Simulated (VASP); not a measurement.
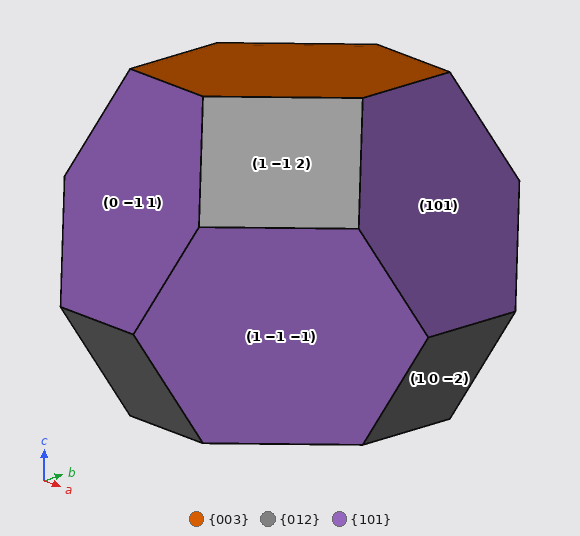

In2Ni3Se2, space group R-3m (No. 166), a = 5.420 Å, b = 5.420 Å, c = 14.152 Å, α = 90.00°, β = 90.00°, γ = 120.00°. BFDH (Bravais–Friedel–Donnay–Harker) growth shape, computed from the cell and space group alone: each face lies at a distance from the centre proportional to 1/d(hkl), with d taken for the first order that the space group does not extinguish. It ignores bonding, solvent and kinetics. Origin: a cell listed in the Materials Project, as set up for an electronic-structure calculation. Forms under 0.4 % of the area are left out.

> Which form makes up most of the surface, and how much?

{101}, with 6 faces and about 56 % of the area; its spacing is d = 4.455 Å.

> List the forms with their spacings and shares.

```csv
form,faces,d (Å),share of area (%)
{101},6,4.455,55.8
{012},6,3.912,22.3
{003},2,4.717,21.9
```

Timing: the PBE single point behind this (7 atoms in its input) took 12 min on one MPI rank of AMD EPYC 7R43 (Zen 3). The command was `mpirun -np 1 vasp_std > vasp.out`. The host was shared, so the time is rough.
